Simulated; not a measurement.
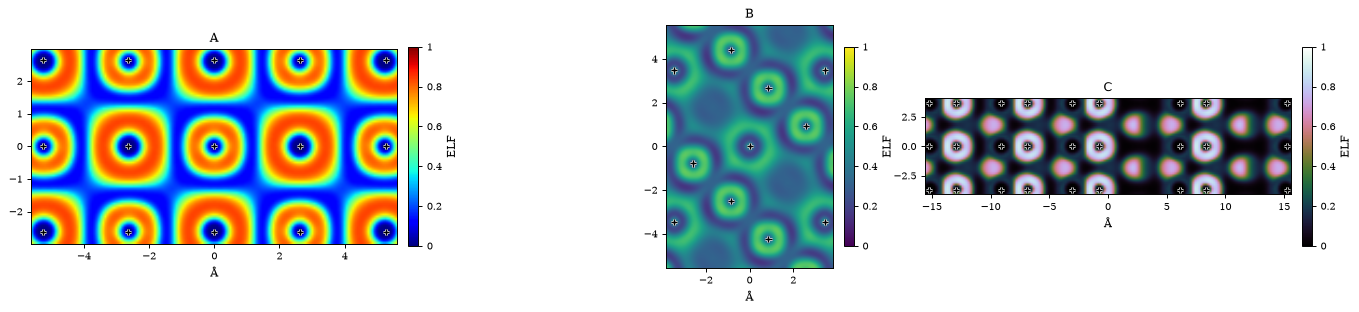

The ELF of 3 systems, each on a plane through atoms (crosses mark nuclei in the plane).

These are results of an electronic-structure code, DFT PBE, scalar-relativistic, plane waves, PAW, not measurements.

System 1: ZrS, the (001) plane of the conventional cell. Space group Fm-3m; changed on purpose from its base cell (volume × 1.02, shape and atoms relaxed); computed pressure about −2 GPa in this cell.

```
CELL_PARAMETERS angstrom
5.26660 0.00000 0.00000
0.00000 5.26660 0.00000
0.00000 0.00000 5.26660
ATOMIC_POSITIONS crystal
Zr 0.00000 0.00000 0.00000
Zr 0.50000 0.50000 0.00000
Zr 0.50000 0.00000 0.50000
Zr 0.00000 0.50000 0.50000
S 0.50000 0.00000 0.00000
S 0.00000 0.50000 0.00000
S 0.00000 0.00000 0.50000
S 0.50000 0.50000 0.50000
```

System 2: ZnS, the (11̄0) plane of the conventional cell. Space group P3m1; a structure from a database of computed crystals, not necessarily the ambient phase; changed on purpose from its base cell (volume × 0.91, shape and atoms relaxed); computed pressure about 8 GPa in this cell.

```
Zn S
1.0
     3.72856    0.00000    0.00000
    -1.86428    3.22902    0.00000
     0.00000    0.00000   30.48611
Zn S
10 10
Direct
  0.00000 0.00000 0.59990
  0.66667 0.33333 0.20014
  0.66667 0.33333 0.79992
  0.33333 0.66667 0.69983
  0.00000 0.00000 0.30008
  0.00000 0.00000 0.00011
  0.33333 0.66667 0.90004
  0.66667 0.33333 0.49996
  0.33333 0.66667 0.10023
  0.33333 0.66667 0.40002
  0.00000 0.00000 0.07517
  0.00000 0.00000 0.67483
  0.33333 0.66667 0.97494
  0.33333 0.66667 0.47495
  0.66667 0.33333 0.57489
  0.33333 0.66667 0.77475
  0.66667 0.33333 0.27508
  0.33333 0.66667 0.17514
  0.00000 0.00000 0.37501
  0.66667 0.33333 0.87499
```

System 3: SiMo3, the (011̄) plane of the conventional cell. Space group R3c; changed on purpose from its base cell (all Si atoms moved -0.100 Å, as atom 1 along Cartesian [1 1 1]); not relaxed (largest force 0.9 eV/Å); computed without spin polarisation.

```cif
data_structure
_symmetry_space_group_name_H-M 'P 1'
_symmetry_Int_Tables_number 1
_cell_length_a 6.9388
_cell_length_b 6.9388
_cell_length_c 8.4982
_cell_angle_alpha 90.000
_cell_angle_beta 90.000
_cell_angle_gamma 120.000
_cell_volume 354.34
loop_
_atom_site_label
_atom_site_type_symbol
_atom_site_fract_x
_atom_site_fract_y
_atom_site_fract_z
_atom_site_occupancy
Si1 Si 0.66667 0.33333 0.32157 1
Si2 Si 0.33333 0.66667 0.65490 1
Si3 Si 0.00000 0.00000 0.98823 1
Si4 Si 0.33333 0.66667 0.15490 1
Si5 Si 0.00000 0.00000 0.48823 1
Si6 Si 0.66667 0.33333 0.82157 1
Mo1 Mo 0.00000 0.75000 0.25000 1
Mo2 Mo 0.66667 0.08333 0.58333 1
Mo3 Mo 0.33333 0.41667 0.91667 1
Mo4 Mo 0.41667 0.08333 0.08333 1
Mo5 Mo 0.08333 0.41667 0.41667 1
Mo6 Mo 0.75000 0.75000 0.75000 1
Mo7 Mo 0.66667 0.58333 0.08333 1
Mo8 Mo 0.33333 0.91667 0.41667 1
Mo9 Mo 0.00000 0.25000 0.75000 1
Mo10 Mo 0.25000 0.25000 0.25000 1
Mo11 Mo 0.91667 0.58333 0.58333 1
Mo12 Mo 0.58333 0.91667 0.91667 1
Mo13 Mo 0.91667 0.33333 0.08333 1
Mo14 Mo 0.58333 0.66667 0.41667 1
Mo15 Mo 0.25000 0.00000 0.75000 1
Mo16 Mo 0.75000 0.00000 0.25000 1
Mo17 Mo 0.41667 0.33333 0.58333 1
Mo18 Mo 0.08333 0.66667 0.91667 1
```

> Match each panel to its system.

Panel A is system 1, ZrS: the plane holds Zr and S. Zr–S (2.63 Å): the ELF peaks at about 0.85 in the valence shell of S, 0.8 Å from its nucleus, and is about 0.25 at the midpoint: no shared electron pair shows on this line. Panel B is system 3, SiMo3: the plane holds Si and Mo. Mo–Mo (2.45 Å): the ELF is about 0.30 at the midpoint. Panel C is system 2, ZnS: the plane holds Zn and S. Zn–S (2.28 Å): the ELF peaks at about 0.90 in the valence shell of S, 0.9 Å from its nucleus, and is about 0.55 at the midpoint.

Wall-clock times: PBE single point (2 runs, 2 to 8 atoms), 8.1 to 54 s each on 1 to 2 threads; PBE fixed-volume relaxation (20 atoms), 2.2 min on 4 threads. They ran on AMD EPYC (Zen 3) or Intel Xeon at 2.5 GHz (Skylake/Cascade Lake). Launch command of the longest: `dft run input.yaml --threads 4 --pin off --max-ram 10240MiB --backend cpu --events-out ev --progress --plain --runs-dir out`. The times give a sense of scale, and aren't a controlled comparison. The hosts were shared, so the times are rough. The program was a development build.
